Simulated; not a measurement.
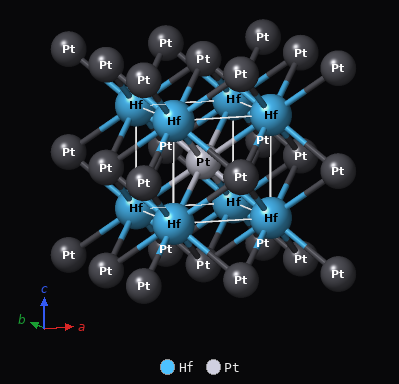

Ball-and-stick representation of a periodic structure, projected slightly off an axis. The frame is the conventional unit cell; atoms at its boundary are shown with their periodic copies. Atoms just outside the outline that bond to atoms inside are added, in fainter colours. Cell: a = 3.33 Å, b = 3.33 Å, c = 3.33 Å, α = 90.00°, β = 90.00°, γ = 90.00°.

The structure was taken from a structure as deposited in the Crystallography Open Database. Earlier steps of the study may have refined or changed the cell and positions. It was run through an electronic-structure code as a DFT input.

### Summary of the structure:

Chemical formula HfPt. The symmetry is that of Pm-3m (No. 221), on a primitive cubic lattice. Its structure type: caesium chloride (CsCl, B2) type. Counting shared atoms by their share gives 1 Hf, 1 Pt, or 2 atoms. Around each Hf lie eight Pt in a cubic arrangement at about 2.9 Å. The coordination shell of Pt holds eight Hf in a cubic arrangement at about 2.9 Å. Not all metal-metal contacts are counted. The bonds build a three-dimensional framework.

Results below were computed with an electronic-structure code, DFT PBEsol, scalar-relativistic, plane waves, PAW; the settings were 420 eV cutoff, k-points on a 12×12×12 grid, Gaussian smearing of 0.1 eV, no spin polarisation.

### Predict the gap.

A metal: bands cross the Fermi level.

### State the Bader charges by element.

Hf +1.64 e; Pt -1.64 e.

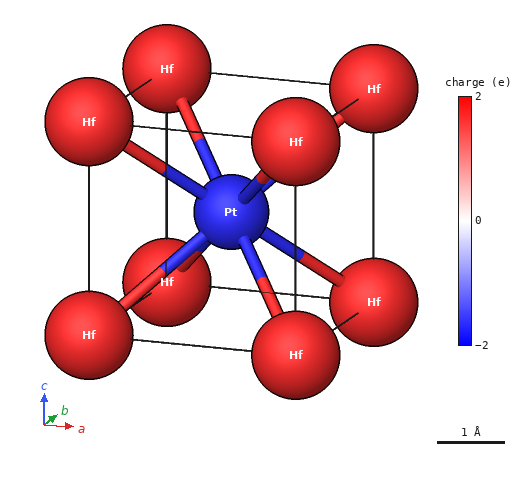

The atoms coloured by those charges. The run's cell of 2 atoms is drawn.

### Do the forces and the stress vanish for this geometry?

No. All forces vanish to within 0.01 eV/Å. The pressure is -6.7 GPa, so the cell would contract.

Time and hardware: the PBEsol single point behind this (2 atoms in its input) needed 17 s of wall time on one thread (processor not recorded). The program was a development build.
